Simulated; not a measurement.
# Single-point calculation of YCd₂₃Te₂₄ (part 2 of 2)

YCd₂₃Te₂₄ (defect cell, 48 atoms in the cell); DFT PBE, scalar-relativistic, plane waves, PAW, spin-polarised; cutoff 420 eV, 1×1×1 k-mesh, Gaussian smearing of 0.05 eV, collinear spins. The structure derives from a Materials Project entry.

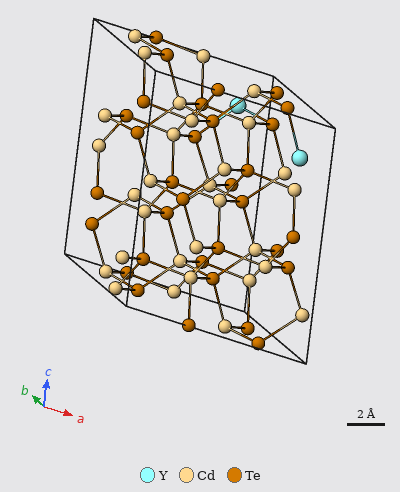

**Figure 1.** The structure (ball-and-stick view of the cell of the calculation, seen slightly off an axis).

**Output, continued**
```
  k-point 0 ↑: bands = ["-95.0966", "-95.0937", "-95.0896", "-95.0894", "-95.0873", "-95.0869", "-95.0804", "-95.0803", "-95.0740", "-95.0736", ... 236 levels left out ..., "-1.1422", "-1.1415", "-1.1390", "-1.1359", "-1.1314", "-1.1305", "-1.1259", "-1.1256", "-1.1226", "-1.1211", "-1.1195", "-1.1170", "-1.1139", "-1.1073", "-1.1040", "-1.0988", "-1.0918", "-1.0892", "-1.0854", "-1.0829", "-1.0797", "-1.0760", "-1.0739", "-1.0737", "-1.0706", "-1.0640", "-1.0634", "-1.0589", "-1.0575",
      "-1.0518", "-1.0488", "-1.0422", "-1.0396", "-1.0386", "-1.0371", "-1.0342", "-1.0308", "-1.0198", "-1.0105", "-1.0078", "-1.0062", "-1.0048", "-1.0019", "-1.0000", "-0.9959", "-0.9947", "-0.9941", "-0.9923", "-0.9917", "-0.9905", "-0.9881", "-0.9871", "-0.9843", "-0.9823", "-0.9817", "-0.9777", "-0.9758", "-0.9745", "-0.9688", "-0.9674", "-0.9615", "-0.9606", "-0.9603", "-0.9558", "-0.9539", "-0.9488", "-0.9420", "-0.9328", "-0.9216",
      "-0.9215", "-0.9159", "-0.9140", "-0.9104", "-0.9097", "-0.9080", "-0.9066", "-0.9000", "-0.8992", "-0.8973", "-0.8915", "-0.8853", "-0.8830", "-0.8821", "-0.8814", "-0.8778", "-0.8755", "-0.8650", "-0.8629", "-0.8573", "-0.8471", "-0.7962", "-0.7749", "-0.7676", "-0.7475", "-0.7358", "-0.7333", "-0.6586", "-0.6356", "-0.6105", "-0.5669", "-0.5605", "-0.5370", "-0.5230", "-0.5087", "-0.5017", "-0.4707", "-0.4425", "-0.4389", "-0.4239",
      "2.7658", "2.7852", "2.8040", "2.8257", "2.8386", "2.9203", "2.9718", "3.0515", "3.1444", "3.1532", "3.1583", "3.3071", "3.4142", "3.5360", "3.5417", "3.6032", "3.6152", "3.6398", "3.6592", "3.6646", "4.1451", "4.1611", "4.1708", "4.3644", "4.4440", "4.5711", "4.5769", "4.7181", "5.0961", "5.1118", "5.1180", "5.1439", "5.2360", "5.2396", "5.2875", "5.2991", "5.3543", "5.3699", "5.4411", "5.4762",
      "5.5505", "5.5730", "5.5856", "5.6075", "5.6322", "5.6417", "5.6466", "5.6531", "5.6721", "5.6752", "5.6830", "5.6910", "5.6985", "5.7244", "5.7370", "5.7759", "5.7903", "5.7995", "5.8115", "5.8210", "5.8366", "5.8783", "6.1507", "6.2104", "6.2240", "6.2316", "6.2635", "6.2797", "6.3473", "6.8640", "6.9100", "6.9261", "7.7485", "8.6341", "8.9026", "8.9126", "9.0392", "9.1420", "9.3466", "9.4766",
      "9.5020", "9.6097", "9.6302", "9.6709", "9.7661", "9.8702", "9.9042", "10.0427", "10.1023", "10.1162", "10.1544"]
  k-point 0 ↓: bands = ["-95.0966", "-95.0937", "-95.0896", "-95.0894", "-95.0873", "-95.0869", "-95.0804", "-95.0803", "-95.0740", "-95.0736", ... 236 levels left out ..., "-1.1422", "-1.1415", "-1.1390", "-1.1359", "-1.1314", "-1.1305", "-1.1259", "-1.1256", "-1.1226", "-1.1211", "-1.1194", "-1.1170", "-1.1139", "-1.1073", "-1.1040", "-1.0988", "-1.0918", "-1.0892", "-1.0854", "-1.0829", "-1.0797", "-1.0760", "-1.0738", "-1.0737", "-1.0706", "-1.0640", "-1.0634", "-1.0589", "-1.0575",
      "-1.0518", "-1.0488", "-1.0422", "-1.0396", "-1.0386", "-1.0371", "-1.0342", "-1.0308", "-1.0198", "-1.0105", "-1.0078", "-1.0062", "-1.0048", "-1.0019", "-1.0000", "-0.9959", "-0.9947", "-0.9941", "-0.9923", "-0.9917", "-0.9905", "-0.9881", "-0.9870", "-0.9843", "-0.9823", "-0.9817", "-0.9777", "-0.9758", "-0.9745", "-0.9688", "-0.9674", "-0.9615", "-0.9606", "-0.9603", "-0.9558", "-0.9539", "-0.9488", "-0.9420", "-0.9328", "-0.9216",
      "-0.9215", "-0.9159", "-0.9140", "-0.9104", "-0.9097", "-0.9080", "-0.9066", "-0.9000", "-0.8992", "-0.8973", "-0.8915", "-0.8853", "-0.8830", "-0.8821", "-0.8814", "-0.8778", "-0.8755", "-0.8650", "-0.8629", "-0.8573", "-0.8471", "-0.7962", "-0.7749", "-0.7676", "-0.7475", "-0.7358", "-0.7333", "-0.6586", "-0.6356", "-0.6105", "-0.5669", "-0.5605", "-0.5370", "-0.5230", "-0.5087", "-0.5017", "-0.4707", "-0.4425", "-0.4389", "-0.4239",
      "2.7658", "2.7852", "2.8040", "2.8257", "2.8386", "2.9203", "2.9718", "3.0515", "3.1445", "3.1533", "3.1583", "3.3071", "3.4142", "3.5361", "3.5418", "3.6032", "3.6152", "3.6398", "3.6592", "3.6646", "4.1451", "4.1611", "4.1708", "4.3644", "4.4440", "4.5711", "4.5769", "4.7181", "5.0961", "5.1118", "5.1180", "5.1439", "5.2360", "5.2396", "5.2875", "5.2991", "5.3543", "5.3699", "5.4411", "5.4762",
      "5.5505", "5.5730", "5.5856", "5.6075", "5.6322", "5.6417", "5.6466", "5.6531", "5.6721", "5.6752", "5.6831", "5.6910", "5.6985", "5.7244", "5.7370", "5.7759", "5.7903", "5.7995", "5.8115", "5.8210", "5.8366", "5.8783", "6.1507", "6.2104", "6.2240", "6.2316", "6.2635", "6.2797", "6.3473", "6.8640", "6.9100", "6.9261", "7.7485", "8.6341", "8.9026", "8.9126", "9.0392", "9.1420", "9.3466", "9.4766",
      "9.5021", "9.6097", "9.6303", "9.6709", "9.7661", "9.8702", "9.9042", "10.0427", "10.1023", "10.1162", "10.1544"]
--- Löwdin populations: 48 sites ---
  site symbol       q [e]    m [muB]
     0      Y     10.3203     0.0000
     1     Cd     18.8794     0.0000
     2     Cd     18.8768     0.0000
     3     Cd     18.8748     0.0000
     4     Cd     18.8727     0.0000
     5     Cd     18.8763     0.0000
     6     Cd     18.8748     0.0000
     7     Cd     18.8748     0.0000
     8     Cd     18.8729     0.0000
     9     Cd     18.8762     0.0000
    10     Cd     18.8749     0.0000
    11     Cd     18.8769     0.0000
    12     Cd     18.8791     0.0000
    13     Cd     18.8763     0.0000
    14     Cd     18.8788     0.0000
    15     Cd     18.8778     0.0000
    16     Cd     18.8776     0.0000
    17     Cd     18.8763     0.0000
    18     Cd     18.8765     0.0000
    19     Cd     18.8765     0.0000
    20     Cd     18.8776     0.0000
    21     Cd     18.8763     0.0000
    22     Cd     18.8778     0.0000
    23     Cd     18.8788     0.0000
    24     Te     16.7729     0.0000
    25     Te     16.9190     0.0000
    26     Te     16.9205     0.0000
    27     Te     16.9222     0.0000
    28     Te     16.9264     0.0000
    29     Te     16.9248     0.0000
    30     Te     16.9279     0.0000
    31     Te     16.9279     0.0000
    32     Te     16.9264     0.0000
    33     Te     16.9247     0.0000
    34     Te     16.9221     0.0000
    35     Te     16.9205     0.0000
    36     Te     16.9227     0.0000
    37     Te     16.7672     0.0000
    38     Te     16.9199     0.0000
    39     Te     16.7713     0.0000
    40     Te     16.9226     0.0000
    41     Te     16.9265     0.0000
    42     Te     16.9245     0.0000
    43     Te     16.9244     0.0000
    44     Te     16.9226     0.0000
    45     Te     16.9264     0.0000
    46     Te     16.7701     0.0000
    47     Te     16.9199     0.0000
  spilling = 0.005809 (of n_electrons = 855.000000)
--- Band densities, each state counted as filled ---
  window                                       electrons  max residual (eV)  cut levels
  e_range: [-0.25, 0.25]             1.000000 + 1.000000             3.8e-6           0
  e_range: [-1.2, 0]                 4.000000 + 4.000000             5.4e-6           0
  e_range: [0, 1.2]                  3.000000 + 3.000000             1.3e-6           0
  e_range: [-0.03, 0.03]             1.000000 + 1.000000             3.8e-6           0
  e_range: [-0.91, -0.79]            3.000000 + 3.000000             5.4e-6           0
  e_range: [0.86, 0.92]              1.000000 + 1.000000             7.8e-7           0
  e_range: [1.12, 1.42]              4.000000 + 4.000000             2.8e-6           0
```

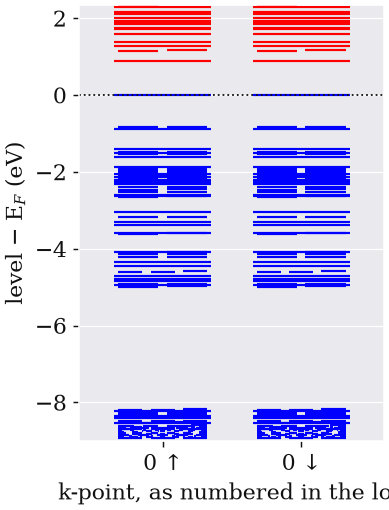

**Figure 2.** Kohn–Sham levels near the Fermi level (dotted) at the few k-points that the log prints; levels within 0.02 eV of each other stand side by side. The system is metallic on the full mesh.

The run was set up as follows.

**Input**
```yaml
crystal:
  lattice:
    - [6.949901, -4.012527, 7.602432]
    - [-6.949901, 4.012527, 7.602432]
    - [-6.949901, -12.037581, -7.602431]
  atoms:
    - { symbol: "Y", position: [0.8294535125, 0.000977586, 0.8330058031] }
    - { symbol: Cd, position: [0.3327665238, 0.499073108, 0.8329666502] }
    - { symbol: Cd, position: [0.4967619383, 0.1709716681, 0.6649513301] }
    - { symbol: Cd, position: [0.0014556038, 0.6636054796, 0.6629617622] }
    - { symbol: Cd, position: [0.1673439087, 0.3328700916, 0.499572115] }
    - { symbol: Cd, position: [0.6688446967, 0.8293013459, 0.4938635282] }
    - { symbol: Cd, position: [0.8355042221, 0.4997908405, 0.3335120835] }
    - { symbol: Cd, position: [0.335265636, -0.0003537777, 0.3331177989] }
    - { symbol: Cd, position: [0.5009759402, 0.6663988072, 0.1665006506] }
    - { symbol: Cd, position: [0.0080046819, 0.1684327784, 0.1721273913] }
    - { symbol: Cd, position: [0.1721193077, 0.8338893996, 0.0037905594] }
    - { symbol: Cd, position: [0.6649146824, 0.3394226975, 0.0015883742] }
    - { symbol: Cd, position: [0.2559363011, 0.0802373341, 0.8332776858] }
    - { symbol: Cd, position: [0.7459118053, 0.5805105003, 0.8332606548] }
    - { symbol: Cd, position: [0.91389463, 0.2508159823, 0.6628906142] }
    - { symbol: Cd, position: [0.4110599606, 0.7456916574, 0.6649877361] }
    - { symbol: Cd, position: [0.5816627708, 0.4167640093, 0.4992606069] }
    - { symbol: Cd, position: [0.0825088138, 0.9177182944, 0.4984457472] }
    - { symbol: Cd, position: [0.2491109792, 0.5854762998, 0.3336660544] }
    - { symbol: Cd, position: [0.7486345863, 0.0850543933, 0.3327236184] }
    - { symbol: Cd, position: [0.9157116552, 0.7507334114, 0.1672786924] }
    - { symbol: Cd, position: [0.4173732947, 0.2525483923, 0.1680911139] }
    - { symbol: Cd, position: [0.5792870766, 0.9138035632, 0.0013145814] }
    - { symbol: Cd, position: [0.0842414495, 0.4212016201, 0.0035498713] }
    - { symbol: Te, position: [0.0266295979, 0.1909567864, 0.8332449779] }
    - { symbol: Te, position: [0.5199159713, 0.6878390512, 0.8331497028] }
    - { symbol: Te, position: [0.687175606, 0.3542516772, 0.6664912515] }
    - { symbol: Te, position: [0.186019115, 0.8539517937, 0.6651153579] }
    - { symbol: Te, position: [0.3532480215, 0.5196171701, 0.4988658832] }
    - { symbol: Te, position: [0.8540797237, 0.0207204057, 0.4987434079] }
    - { symbol: Te, position: [0.0204903728, 0.6875624349, 0.3332194319] }
    - { symbol: Te, position: [0.5205037715, 0.1876398246, 0.3333353466] }
    - { symbol: Te, position: [0.6876877247, 0.8540518982, 0.1674669563] }
    - { symbol: Te, position: [0.1885471388, 0.3551354963, 0.1676274248] }
    - { symbol: Te, position: [0.3543113462, 0.0221213988, 0.0014496375] }
    - { symbol: Te, position: [0.8539270766, 0.5210038881, 4.13397e-05] }
    - { symbol: Te, position: [0.4377525801, 0.2708088624, 0.8332196282] }
    - { symbol: Te, position: [0.940109535, 0.7649329454, 0.8334076845] }
    - { symbol: Te, position: [0.1038378482, 0.4364367028, 0.6659855569] }
    - { symbol: Te, position: [0.5950398448, 0.9343760275, 0.6585190247] }
    - { symbol: Te, position: [0.770107494, 0.6024826108, 0.4995647248] }
    - { symbol: Te, position: [0.2694892654, 0.1039982226, 0.4984297641] }
    - { symbol: Te, position: [0.4364580257, 0.7701507808, 0.3320646174] }
    - { symbol: Te, position: [0.9374030397, 0.2710562145, 0.3339175217] }
    - { symbol: Te, position: [0.1038492871, 0.9362062482, 0.1670091856] }
    - { symbol: Te, position: [0.6044283713, 0.4388225873, 0.1681464294] }
    - { symbol: Te, position: [0.7696753711, 0.1088258357, 0.007302956] }
    - { symbol: Te, position: [0.2710827888, 0.6033871237, 9.16581e-05] }
magnetization:
  spin_polarized: true
basis:
  ecutwfc: 420
  fft_grid_basis: typed
kpoints:
  mp_grid: { grid: [1, 1, 1] }
hamiltonian:
  xc: pbe
  pseudopotentials: { kind: paw }
scf:
  occupations: { method: gaussian, width: 0.05 }
  n_extra_bands: 18
output:
  forces: true
  stress: false
  eigenvalues: true
  bader: false
  write_density: false
  volumetric_format: npy
  populations: true
  band_densities:
    - { e_range: [-0.25, 0.25] }
    - { e_range: [-1.2, 0.0] }
    - { e_range: [0.0, 1.2] }
    - { e_range: [-0.03, 0.03] }
    - { e_range: [-0.91, -0.79] }
    - { e_range: [0.86, 0.92] }
    - { e_range: [1.12, 1.42] }
  dos:
    e_range: [-30, 8]
    de: 0.02
    method: { smearing: { sigma: 0.03, scheme: gaussian } }
    projected: { site_lists: { Cd: [Cd], Te: [Te], "Y": ["Y"] } }
checkpoint:
  read: start.run
  write: ck
  compress: false
  write_wavefunctions: false
  write_every: 100000
```

Command:
```bash
dft run input.yaml --threads 8 --pin off --max-ram 16384MiB --backend cpu --events-out ev --progress --plain --runs-dir out
```

**Key numbers**

- outcome: converged
- electrons treated: 855
- free energy: −361242.8193 eV
- Fermi energy: 7.749 eV
- gap on the k-point mesh: none (metallic)
- net moment of the cell: 0.00 μB
- integrated absolute moment: 0.00 μB
- largest force (length of the vector): 0.023 eV/Å
- hardware: 8 threads of Arm Neoverse N1, 98 GiB of memory available, shared host
- wall time: 4.6 min (CPU time 35 min)
- peak memory: 6.2 GiB

**Notes**

The k-point mesh is coarse for a cell of this size, so the results may not be converged.
